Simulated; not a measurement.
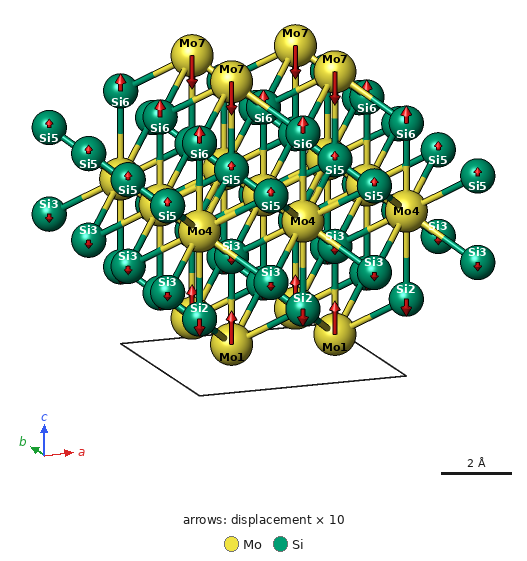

This is a relaxation of a slab of composition Si4Mo3 (cut from the I4/mmm phase). The starting structure is drawn; red arrows show the displacements, magnified 10 times.

The picture is a ball-and-stick view of the 2 × 2 repeat of the cell, outlined in the plane, without the vacuum, seen slightly off an axis.

Case: (0 0 1) slab, atoms relaxed. The slab is the (0 0 1) face of Si2Mo.

Level of theory: DFT PBEsol, scalar-relativistic, plane waves, PAW.

Input
```yaml
crystal:
  lattice:
    - [3.1900701696, 0.0, 0.0]
    - [0.0, 3.1900701696, 0.0]
    - [0.0, 0.0, 22.8213840036]
  atoms:
    - { symbol: Mo, position: [0.5, 0.5, 0.3286391394] }
    - { symbol: Si, position: [0.0, 0.0, 0.385167775] }
    - { symbol: Si, position: [0.5, 0.5, 0.4434713644] }
    - { symbol: Mo, position: [0.0, 0.0, 0.5] }
    - { symbol: Si, position: [0.5, 0.5, 0.5565286356] }
    - { symbol: Si, position: [0.0, 0.0, 0.614832225] }
    - { symbol: Mo, position: [0.5, 0.5, 0.6713608606] }
basis:
  ecutwfc: 420
kpoints:
  mp_grid: { grid: [11, 11, 1] }
hamiltonian:
  xc: pbesol
scf:
  occupations: { method: gaussian, width: 0.1 }
output:
  forces: true
  eigenvalues: true
  write_density: true
  write_potential: true
  elf: true
  volumetric_format: npy
relax:
  adjacent_minimum: "off"
  f_tol: 0.02
  max_steps: 60
efield:
  axis: 3
  dipole_correction: true
  ramp_width: 0.04
```

Command:
```bash
dft run input.yaml --threads 1 --pin off --max-ram 2560MiB --backend cpu --events-out ev --progress --plain --runs-dir out
```

> Which element moves most?

Molybdenum: up to 0.10 Å, against 0.05 Å for silicon.

> What did the optimiser do to the structure, and how much energy did it gain?

Over 3 accepted moves (4 points after the start) the energy falls by 0.256 eV per cell of the calculation. Largest force component: 1.7 eV/Å at the start, 0.0066 eV/Å at the end. 1 step only repeated the SCF at the same geometry. The largest moves relative to the structure's centre, 0.10 Å, are those of Mo1 and Mo7. Mo1 goes along the normal (+c). By element the largest moves are Mo 0.10 Å, Si 0.05 Å. The cell doesn't change. Among the contacts that change: Mo1–Si3 2.621 → 2.492 Å, Mo1–Si2 2.599 → 2.525 Å, Mo4–Si6 2.621 → 2.675 Å, Mo4–Si5 2.599 → 2.612 Å. Bond angles that change, for instance: Si2–Mo1–Si2 120.5° → 126.6°, Mo1–Si2–Mo1 120.5° → 126.6°, Mo1–Si2–Mo4 119.8° → 116.7°.

The PBEsol relaxation behind this (7 atoms in its input) took 2.1 min (wall time) on one thread of Arm Neoverse V1, with a peak memory of 0.47 GiB. The host was shared, so the time is rough. The program was a development build.
